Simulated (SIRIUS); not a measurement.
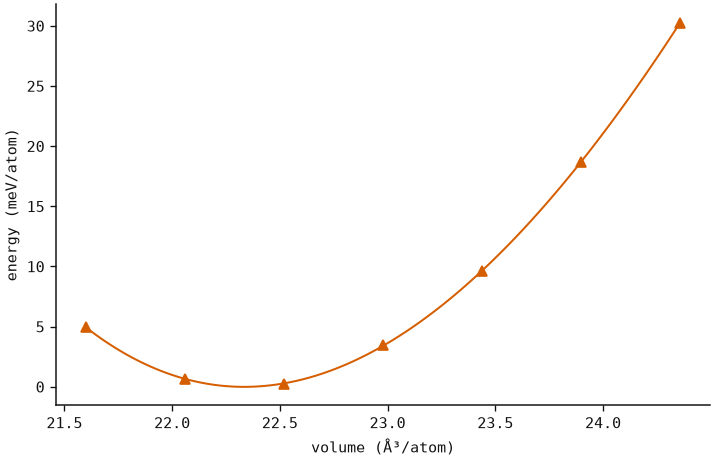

Plotted: energy against volume for CaS, space group Fm-3m (No. 225).

Starting cell:
```
Ca S
1.0
     0.00000    2.84300    2.84300
     2.84300    0.00000    2.84300
     2.84300    2.84300    0.00000
Ca S
1 1
Cartesian
  0.0000 0.0000 0.0000
  2.8430 2.8430 2.8430
```

Computed with SIRIUS 7.12.0: all-electron LAPW DFT, no spin polarisation; energies at scaled volumes of the given cell, shape and fractions fixed, counted from the fit's minimum, third-order Birch-Murnaghan fit. Level: PBEsol.

k mesh 8×8×8; occupations Fermi–Dirac; smearing width 0.05 eV; potentials all electron FP LAPW; program settings basis apw+lo standard, gk cutoff 3.41 1/bohr, pw cutoff 20 1/bohr.

This calculation gives: equilibrium volume 22.33 Å³/atom and bulk modulus 61.8 GPa.

Now Ca is replaced by Pb on all its sites, which gives PbS in the same structure. What happens?

The equilibrium volume rises from 22.33 to 25.70 Å³/atom (+15 %) and the bulk modulus falls from 61.8 to 59.1 GPa (−4.4 %).

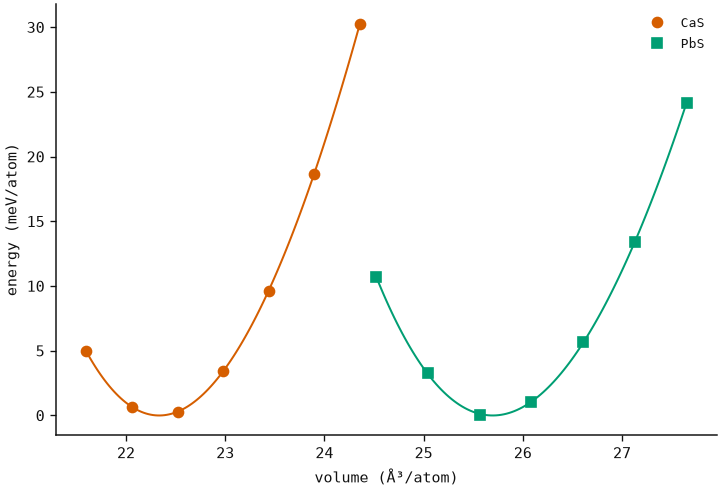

The two results together.

For PbS, limits of the calculation: spin-orbit coupling left out, heavy elements.

V0 and the bulk modulus come from third-order Birch–Murnaghan fits.

Run times: of two timed runs behind this (PBEsol equation of state; inputs of 2 atoms), the shorter needed 4.4 min of wall time and the longer 6.7 min, on one thread of Arm Neoverse V1 or Intel Xeon 6975P-C (Granite Rapids). The hosts were shared with other jobs.
